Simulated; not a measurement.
# Run report: SiO2, field-gradient calculation (part 2 of 2)

The same run, continued: SiO2 (Pnnm, 24 atoms in the cell); DFT, PBE, plane-wave PAW, default files, scalar-relativistic, no spin polarisation; cutoff 420 eV, 5×3×3 k-mesh, Fermi–Dirac smearing of 0.02 eV. The structure derives from a Materials Project entry.

Geometry of the input (Å; fractional positions):
```
4.9580  0.0000  0.0000
0.0000  8.7413  0.0000
0.0000  0.0000  8.6786
Si 0.9337  0.1741  0.1813
Si 0.0663  0.8259  0.1813
Si 0.4337  0.3259  0.3187
Si 0.9337  0.1741  0.8187
Si 0.0663  0.8259  0.8187
Si 0.4337  0.3259  0.6813
Si 0.5663  0.6741  0.3187
Si 0.5663  0.6741  0.6813
O  0.0136  0.8013  0.0000
O  0.5000  0.5000  0.2716
O  0.5136  0.6987  0.5000
O  0.9864  0.1987  0.0000
O  0.1232  0.2889  0.7216
O  0.8768  0.7111  0.7216
O  0.0000  0.0000  0.7716
O  0.6232  0.2111  0.2216
O  0.3768  0.7889  0.2216
O  0.5000  0.5000  0.7284
O  0.3768  0.7889  0.7784
O  0.1232  0.2889  0.2784
O  0.6232  0.2111  0.7784
O  0.4864  0.3013  0.5000
O  0.0000  0.0000  0.2284
O  0.8768  0.7111  0.2784
```

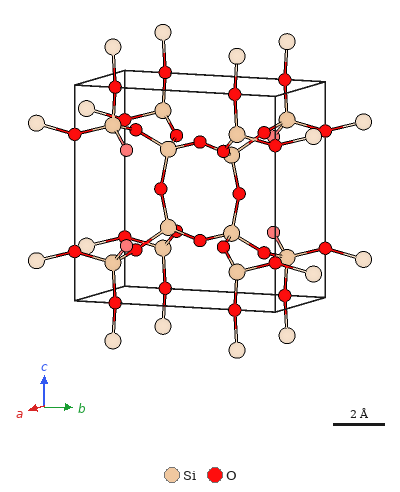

The structure as given in the input (ball-and-stick view of the cell of the calculation, seen slightly off an axis; neighbours outside the cell are drawn fainter).

**Output, continued**
```
  k-point 1: bands = ["-18.7320", "-18.5394", "-18.2926", "-18.0893", "-17.7265", "-17.4604", "-17.1302", "-16.8374", "-16.7540", "-16.7351", "-16.7133", "-16.7043", "-16.7038", "-16.7008", "-16.6949", "-16.6928", "-8.6852", "-8.2001", "-7.6215", "-7.1158", "-6.3539", "-5.9155", "-5.5142", "-5.1569", "-5.0311", "-4.9443", "-4.8879", "-4.8345", "-4.7358", "-4.7090", "-4.6085", "-4.5405", "-2.6047", "-2.5945", "-2.1696", "-2.1234", "-2.0839", "-2.0555", "-1.7922", "-1.7095", "-1.6648", "-1.5819", "-1.4737", "-1.3956", "-1.3232", "-1.2728", "-1.1834", "-1.1256", "-1.1083", "-0.9570", "-0.9356", "-0.8704", "-0.6508", "-0.4641", "-0.4562", "-0.4559", "-0.1362", "-0.0812", "-0.0032", "0.0674", "0.2194", "0.3671", "0.3989", "0.4964", "6.6704", "7.5834", "8.8171", "9.0358", "9.3339", "9.4210", "9.7049", "9.9161", "9.9925", "10.0275", "10.0762", "10.4967", "10.8942", "10.9100", "10.9673", "11.0024", "11.1425", "11.2173", "11.3004", "11.6452", "11.8624", "12.0489", "12.1455", "12.1489"]
  k-point 2: bands = ["-18.7315", "-18.5372", "-18.2973", "-18.0921", "-17.7227", "-17.4532", "-17.1346", "-16.8374", "-16.7513", "-16.7278", "-16.7221", "-16.7107", "-16.7058", "-16.7042", "-16.6901", "-16.6894", "-8.6762", "-8.1729", "-7.6446", "-7.1150", "-6.3889", "-6.0214", "-5.3870", "-5.0816", "-5.0594", "-5.0319", "-4.9584", "-4.8422", "-4.7070", "-4.7011", "-4.5445", "-4.4925", "-2.5984", "-2.5951", "-2.2617", "-2.2339", "-2.0730", "-1.9509", "-1.7340", "-1.7160", "-1.6926", "-1.5614", "-1.3769", "-1.3694", "-1.2911", "-1.2346", "-1.2326", "-1.1454", "-1.0911", "-0.9672", "-0.9002", "-0.8087", "-0.8084", "-0.6414", "-0.3480", "-0.2352", "-0.2270", "-0.1381", "0.0398", "0.0488", "0.1429", "0.2956", "0.3738", "0.5409", "6.6644", "7.5726", "8.8497", "9.0757", "9.4047", "9.5163", "9.7491", "10.0640", "10.0830", "10.1337", "10.3747", "10.5090", "10.5222", "10.7519", "10.7836", "10.9932", "11.1536", "11.2718", "11.3764", "11.5040", "11.9399", "11.9411", "12.0035", "12.0626"]
  k-point 11: bands = ["-18.4211", "-18.3556", "-18.0343", "-17.9617", "-17.7904", "-17.7067", "-17.3851", "-17.2946", "-16.7702", "-16.7675", "-16.7391", "-16.7370", "-16.7365", "-16.7342", "-16.7133", "-16.7106", "-7.9884", "-7.8412", "-7.1500", "-7.0020", "-6.7218", "-6.5987", "-5.5872", "-5.4747", "-4.9035", "-4.8734", "-4.6236", "-4.5887", "-4.5377", "-4.4911", "-4.3237", "-4.2770", "-2.6105", "-2.5757", "-2.4067", "-2.3469", "-2.2126", "-2.1290", "-2.0575", "-2.0089", "-1.7996", "-1.7409", "-1.4882", "-1.4672", "-1.4264", "-1.3119", "-1.2606", "-1.2258", "-1.1308", "-1.0581", "-0.8937", "-0.8576", "-0.7344", "-0.7210", "-0.3770", "-0.3239", "-0.1846", "-0.1638", "-0.0810", "0.0070", "0.1748", "0.2102", "0.4198", "0.4536", "8.1897", "8.7219", "8.8965", "9.1634", "9.3410", "9.5032", "9.6473", "9.7933", "10.1257", "10.2142", "10.4967", "10.5785", "10.6245", "10.6659", "10.7593", "10.7716", "10.8256", "10.9667", "11.1146", "11.1954", "11.5708", "11.7450", "11.8755", "12.0057"]
--- Löwdin populations: 24 sites ---
  site symbol       q [e]
     0     Si      2.1823
     1     Si      2.1823
     2     Si      2.1823
     3     Si      2.1823
     4     Si      2.1823
     5     Si      2.1823
     6     Si      2.1823
     7     Si      2.1823
     8      O      6.8024
     9      O      6.7986
    10      O      6.8024
    11      O      6.8024
    12      O      6.7972
    13      O      6.7972
    14      O      6.7986
    15      O      6.7972
    16      O      6.7972
    17      O      6.7986
    18      O      6.7972
    19      O      6.7972
    20      O      6.7972
    21      O      6.8024
    22      O      6.7986
    23      O      6.7972
  spilling = 0.013751 (of n_electrons = 128.000000)
```

**File populations.tsv**
```
# site	symbol	l	j	q
# orbitals = lowdin
# n_electrons = 128.000000
# spilling = 0.013751
0	Si	0_3S	-	0.682095
0	Si	1_3P	-	1.500157
1	Si	0_3S	-	0.682095
1	Si	1_3P	-	1.500157
2	Si	0_3S	-	0.682095
2	Si	1_3P	-	1.500157
3	Si	0_3S	-	0.682095
3	Si	1_3P	-	1.500157
4	Si	0_3S	-	0.682095
4	Si	1_3P	-	1.500157
5	Si	0_3S	-	0.682095
5	Si	1_3P	-	1.500157
6	Si	0_3S	-	0.682095
6	Si	1_3P	-	1.500157
7	Si	0_3S	-	0.682095
7	Si	1_3P	-	1.500157
8	O	0_2S	-	1.592399
8	O	1_2P	-	5.210041
9	O	0_2S	-	1.595242
9	O	1_2P	-	5.203390
10	O	0_2S	-	1.592399
10	O	1_2P	-	5.210041
11	O	0_2S	-	1.592399
11	O	1_2P	-	5.210041
12	O	0_2S	-	1.600150
12	O	1_2P	-	5.197043
13	O	0_2S	-	1.600150
13	O	1_2P	-	5.197043
14	O	0_2S	-	1.595242
14	O	1_2P	-	5.203390
15	O	0_2S	-	1.600150
15	O	1_2P	-	5.197043
16	O	0_2S	-	1.600150
16	O	1_2P	-	5.197043
17	O	0_2S	-	1.595242
17	O	1_2P	-	5.203390
18	O	0_2S	-	1.600150
18	O	1_2P	-	5.197043
19	O	0_2S	-	1.600150
19	O	1_2P	-	5.197043
20	O	0_2S	-	1.600150
20	O	1_2P	-	5.197043
21	O	0_2S	-	1.592399
21	O	1_2P	-	5.210041
22	O	0_2S	-	1.595242
22	O	1_2P	-	5.203390
23	O	0_2S	-	1.600150
23	O	1_2P	-	5.197043
```

**File rho_z.tsv**
```
# z_ang	rho[e/angstrom^3]
# format = dft-planar-average/11
# lattice	4.958006940	0.000000000	0.000000000
# lattice	0.000000000	8.741322780	0.000000000
# lattice	0.000000000	0.000000000	8.678642740
# sites	24
# site	14	4.629362326	1.521469013	1.573064140
# site	14	0.328644614	7.219853767	1.573064140
# site	14	2.150358856	2.849192377	2.766257230
# site	14	4.629362326	1.521469013	7.105578600
# site	14	0.328644614	7.219853767	7.105578600
# site	14	2.150358856	2.849192377	5.912385510
# site	14	2.807648084	5.892130403	2.766257230
# site	14	2.807648084	5.892130403	5.912385510
# site	8	0.067187390	7.004121242	0.000000000
# site	8	2.479003470	4.370661390	2.356826204
# site	8	2.546190860	6.107862928	4.339321370
# site	8	4.890819550	1.737201538	0.000000000
# site	8	0.610703596	2.525782140	6.262561020
# site	8	4.347303344	6.215540640	6.262561020
# site	8	0.000000000	0.000000000	6.696147574
# site	8	3.089707066	1.844879250	1.923239650
# site	8	1.868299874	6.896443530	1.923239650
# site	8	2.479003470	4.370661390	6.321816536
# site	8	1.868299874	6.896443530	6.755403090
# site	8	0.610703596	2.525782140	2.416081720
# site	8	3.089707066	1.844879250	6.755403090
# site	8	2.411816080	2.633459852	4.339321370
# site	8	0.000000000	0.000000000	1.982495166
# site	8	4.347303344	6.215540640	2.416081720
0.000000	3.303124e-1
0.144644	3.076495e-1
0.289288	2.516969e-1
0.433932	1.879327e-1
0.578576	1.386116e-1
0.723220	1.110785e-1
0.867864	1.014452e-1
1.012508	1.081888e-1
1.157152	1.357912e-1
1.301796	1.940597e-1
1.446440	2.963633e-1
1.591085	4.429862e-1
1.735729	6.049984e-1
1.880373	7.500452e-1
2.025017	8.582572e-1
2.169661	9.007592e-1
2.314305	8.582572e-1
2.458949	7.500452e-1
2.603593	6.049984e-1
2.748237	4.429862e-1
2.892881	2.963633e-1
3.037525	1.940597e-1
3.182169	1.357912e-1
3.326813	1.081888e-1
3.471457	1.014452e-1
3.616101	1.110785e-1
3.760745	1.386116e-1
3.905389	1.879327e-1
4.050033	2.516969e-1
4.194677	3.076495e-1
4.339321	3.303124e-1
4.483965	3.076495e-1
4.628609	2.516969e-1
4.773254	1.879327e-1
4.917898	1.386116e-1
5.062542	1.110785e-1
5.207186	1.014452e-1
5.351830	1.081888e-1
5.496474	1.357912e-1
5.641118	1.940597e-1
5.785762	2.963633e-1
5.930406	4.429862e-1
6.075050	6.049984e-1
6.219694	7.500452e-1
6.364338	8.582572e-1
6.508982	9.007592e-1
6.653626	8.582572e-1
6.798270	7.500452e-1
6.942914	6.049984e-1
7.087558	4.429862e-1
7.232202	2.963633e-1
7.376846	1.940597e-1
7.521490	1.357912e-1
7.666134	1.081888e-1
7.810778	1.014452e-1
7.955423	1.110785e-1
8.100067	1.386116e-1
8.244711	1.879327e-1
8.389355	2.516969e-1
8.533999	3.076495e-1
```

**File v_z.tsv**
```
# z_ang	v_es[eV]	v_tot[eV]
# format = dft-planar-average/11
# xc	pbe
# density_cutoff_ev	1680
# datasets	Si=:simpson_from_first_knot:soft	O=:simpson_from_first_knot:soft
# lattice	4.958006940	0.000000000	0.000000000
# lattice	0.000000000	8.741322780	0.000000000
# lattice	0.000000000	0.000000000	8.678642740
# sites	24
# site	14	4.629362326	1.521469013	1.573064140
# site	14	0.328644614	7.219853767	1.573064140
# site	14	2.150358856	2.849192377	2.766257230
# site	14	4.629362326	1.521469013	7.105578600
# site	14	0.328644614	7.219853767	7.105578600
# site	14	2.150358856	2.849192377	5.912385510
# site	14	2.807648084	5.892130403	2.766257230
# site	14	2.807648084	5.892130403	5.912385510
# site	8	0.067187390	7.004121242	0.000000000
# site	8	2.479003470	4.370661390	2.356826204
# site	8	2.546190860	6.107862928	4.339321370
# site	8	4.890819550	1.737201538	0.000000000
# site	8	0.610703596	2.525782140	6.262561020
# site	8	4.347303344	6.215540640	6.262561020
# site	8	0.000000000	0.000000000	6.696147574
# site	8	3.089707066	1.844879250	1.923239650
# site	8	1.868299874	6.896443530	1.923239650
# site	8	2.479003470	4.370661390	6.321816536
# site	8	1.868299874	6.896443530	6.755403090
# site	8	0.610703596	2.525782140	2.416081720
# site	8	3.089707066	1.844879250	6.755403090
# site	8	2.411816080	2.633459852	4.339321370
# site	8	0.000000000	0.000000000	1.982495166
# site	8	4.347303344	6.215540640	2.416081720
0.000000	4.902580e0	-4.792175e-1
0.144644	5.029399e0	-5.231850e-1
0.289288	5.370395e0	-2.829431e-1
0.433932	5.751766e0	1.879915e-1
0.578576	6.058179e0	5.340186e-1
0.723220	5.923002e0	3.338762e-1
0.867864	5.083592e0	-7.673998e-1
1.012508	3.852435e0	-2.461846e0
1.157152	2.521849e0	-4.552482e0
1.301796	9.794575e-1	-7.093127e0
1.446440	-8.428141e-1	-9.967020e0
1.591085	-2.367231e0	-1.247054e1
1.735729	-3.691231e0	-1.463265e1
1.880373	-4.972069e0	-1.655178e1
2.025017	-5.779233e0	-1.769224e1
2.169661	-6.040123e0	-1.803408e1
2.314305	-5.779233e0	-1.769224e1
2.458949	-4.972069e0	-1.655178e1
2.603593	-3.691231e0	-1.463265e1
2.748237	-2.367231e0	-1.247054e1
2.892881	-8.428141e-1	-9.967020e0
3.037525	9.794575e-1	-7.093127e0
3.182169	2.521849e0	-4.552482e0
3.326813	3.852435e0	-2.461846e0
3.471457	5.083592e0	-7.673998e-1
3.616101	5.923002e0	3.338762e-1
3.760745	6.058179e0	5.340186e-1
3.905389	5.751766e0	1.879915e-1
4.050033	5.370395e0	-2.829431e-1
4.194677	5.029399e0	-5.231850e-1
4.339321	4.902580e0	-4.792175e-1
4.483965	5.029399e0	-5.231850e-1
4.628609	5.370395e0	-2.829431e-1
4.773254	5.751766e0	1.879915e-1
4.917898	6.058179e0	5.340186e-1
5.062542	5.923002e0	3.338762e-1
5.207186	5.083592e0	-7.673998e-1
5.351830	3.852435e0	-2.461846e0
5.496474	2.521849e0	-4.552482e0
5.641118	9.794575e-1	-7.093127e0
5.785762	-8.428141e-1	-9.967020e0
5.930406	-2.367231e0	-1.247054e1
6.075050	-3.691231e0	-1.463265e1
6.219694	-4.972069e0	-1.655178e1
6.364338	-5.779233e0	-1.769224e1
6.508982	-6.040123e0	-1.803408e1
6.653626	-5.779233e0	-1.769224e1
6.798270	-4.972069e0	-1.655178e1
6.942914	-3.691231e0	-1.463265e1
7.087558	-2.367231e0	-1.247054e1
7.232202	-8.428141e-1	-9.967020e0
7.376846	9.794575e-1	-7.093127e0
7.521490	2.521849e0	-4.552482e0
7.666134	3.852435e0	-2.461846e0
7.810778	5.083592e0	-7.673998e-1
7.955423	5.923002e0	3.338762e-1
8.100067	6.058179e0	5.340186e-1
8.244711	5.751766e0	1.879915e-1
8.389355	5.370395e0	-2.829431e-1
8.533999	5.029399e0	-5.231850e-1
```

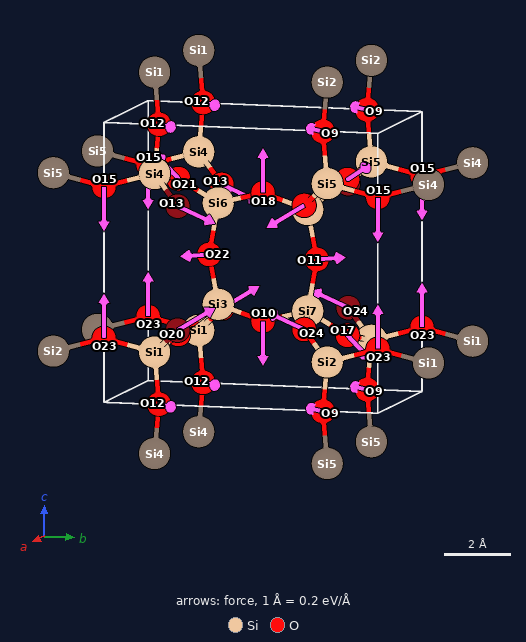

Forces on the atoms as pink arrows (ball-and-stick view of the cell of the calculation, seen slightly off an axis; neighbours outside the cell are drawn fainter; atoms are numbered from 1 in the order of the input). The largest act on O10, O13, O14, O15, O16, O17 and 6 more (0.29 eV/Å); O9, O11, O12, O22 (0.21 eV/Å). The geometry is not a stationary point of this energy.

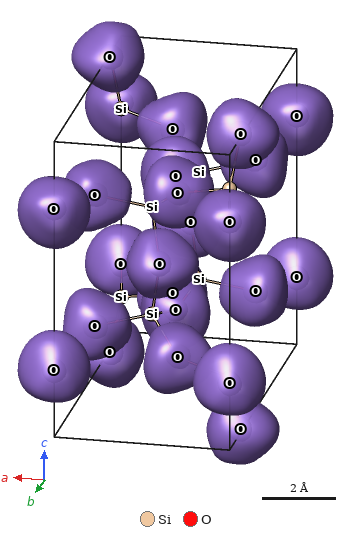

Isosurface of the electron localisation function at 0.65 (purple), seen at an oblique angle. Core shells and regions of very low density are left out. Sticks mark near contacts. The outline is the cell set on symmetry axes. Along the contacts the grid gives the following. The fields are those of the smooth PAW valence density.

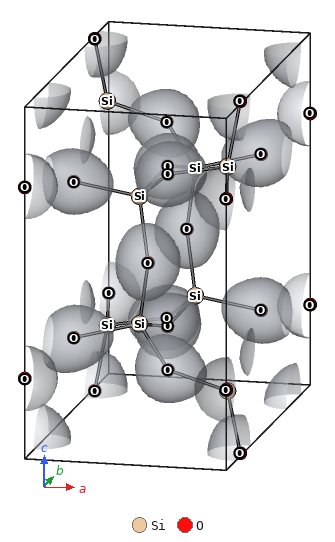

Isosurface of the valence pseudo-density at 0.8 e/Å³ (grey), seen slightly off an axis. Sticks mark near contacts. The outline is the cell set on symmetry axes. At this value the density breaks into separate islands; it holds about 65 % of the electrons treated as valence. On the grid the lowest density along these lines, outside the cores, is 1 e/Å³ (Si–O, 1.61 Å).

The run behind this (24 atoms in its input) took 45 s of wall time on one thread of Intel Xeon Platinum 8175M (Skylake/Cascade Lake). Command: `dft run input.yaml --threads 1 --pin off --max-ram 2560MiB --backend cpu --events-out ev --progress --plain --runs-dir out`. The host was shared, and the program was a development build.
